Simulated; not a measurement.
MgCl2, space group R-3m:H (No. 166), a = 3.596 Å, b = 3.596 Å, c = 17.589 Å, α = 90.00°, β = 90.00°, γ = 120.00°

```tsv
site	Wyckoff	x	y	z
Mg	3a	0.0000	0.0000	0.0000
Cl	6c	0.3333	0.6667	0.9167
```

Origin: a calculation's input that goes back to an entry of the Crystallography Open Database (an earlier step may have relaxed or displaced it).

Question: Describe the coordination of Mg.

Answer: MgCl6: an essentially ideal octahedron (coordination number 6, S = 0.00; next best trigonal prism, S = 16.7). Bonds: 6 × Mg–Cl 2.54 Å. The next neighbour, not counted, lies at 3.60 Å.

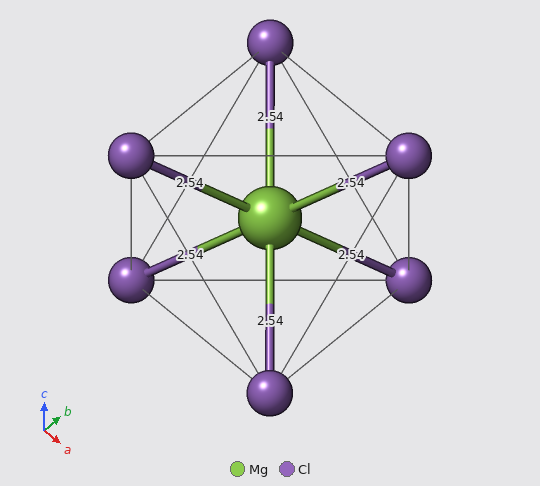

The polyhedron about Mg. The shape measure S (0 to 100) is the computed least-squares distance from an ideal polyhedron; S = 0 means ideal.

The PBE+D3(BJ) single point behind this (18 atoms in its input) needed 1.8 s of wall time on 4 threads of Intel Xeon 6975P-C (Granite Rapids). The host was shared, so the time is rough. The program was a development build.
